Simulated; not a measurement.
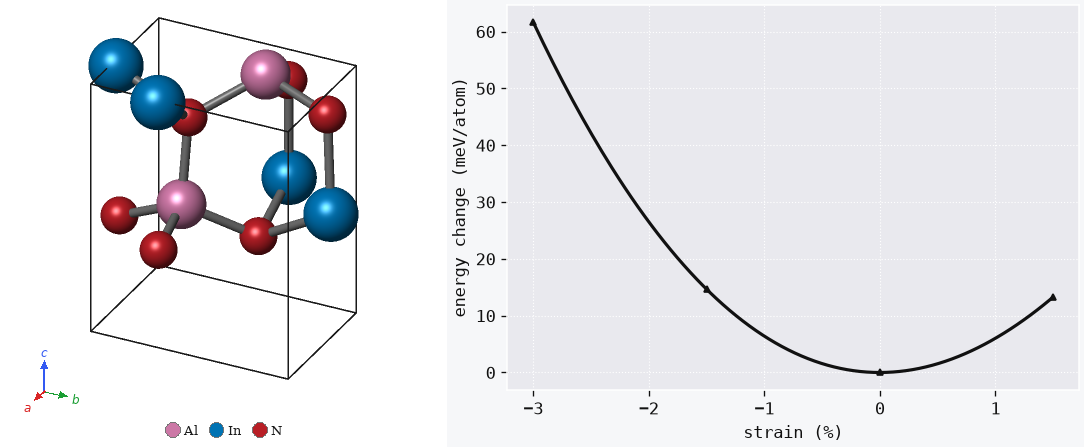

The picture above shows the energy change against strain for AlIn₂N₃, space group Cmc2_1 (No. 36). The cell is drawn beside the plot.

The given structure:
```xyz
12
Lattice="5.1035 -2.9368 0.0000 5.1035 2.9368 0.0000 0.0000 0.0000 5.4417" Properties=species:S:1:pos:R:3 pbc="T T T"
Al    5.1035    0.9339    5.3824
Al    5.1035   -0.9339    2.6615
In    6.7556   -1.9166    5.3695
In    3.4514   -1.9166    5.3695
In    3.4514    1.9166    2.6486
In    6.7556    1.9166    2.6486
N     6.6468   -1.8699    2.0991
N     3.5602   -1.8699    2.0991
N     3.5602    1.8699    4.8199
N     6.6468    1.8699    4.8199
N     5.1035    0.7746    1.8391
N     5.1035   -0.7746    4.5599
```

Calculation: energy, stress and cell of a relaxed crystal along a series of strains, atoms and what the cell freedom names relaxed within the symmetry; stress is positive in compression; plane waves with PAW datasets, Γ-centred k mesh; energies extrapolated to zero smearing. Level: r2SCAN, no spin polarisation.

wave cutoff 500 eV; k mesh 6×6×6; occupations Gaussian; smearing width 0.02 eV; strain kind isotropic; cell freedom cell held, all vectors scaled.

From this curve and the settings, what does the calculation give for the stress zz, band gap and stress xx at the same points?

The stress zz falls from 17.43 GPa at strain −3.0 % to −6.37 GPa at 1.5 %, and changes sign near 0.0 %. The band gap stays open and runs from 1.753 eV at strain −3.0 % to 1.159 eV at 1.5 %. The stress xx falls from 18.41 GPa at strain −3.0 % to −6.74 GPa at 1.5 %, and changes sign near 0.0 %.

```json
{"strain (%)": "-3.0", "stress zz (GPa)": "17.43", "band gap (eV)": "1.753", "stress xx (GPa)": "18.41"}
{"strain (%)": "-1.5", "stress zz (GPa)": "7.84", "band gap (eV)": "1.555", "stress xx (GPa)": "8.29"}
{"strain (%)": "0.0", "stress zz (GPa)": "0.00", "band gap (eV)": "1.357", "stress xx (GPa)": "-0.01"}
{"strain (%)": "1.5", "stress zz (GPa)": "-6.37", "band gap (eV)": "1.159", "stress xx (GPa)": "-6.74"}
```

Wall-clock times with 12 atoms in the input: r2SCAN single point, 55 s; r2SCAN relaxation (3 runs), 3.1 to 4.5 min each. They ran on 2 threads of AMD EPYC 7R43 (Zen 3). Launch command: `dft run input.yaml --threads 2 --pin off --max-ram 5120MiB --backend cpu --events-out ev --progress --plain --runs-dir out`. Each time covers all that its run computed. The hosts were shared, so the times are rough. The program was a development build.
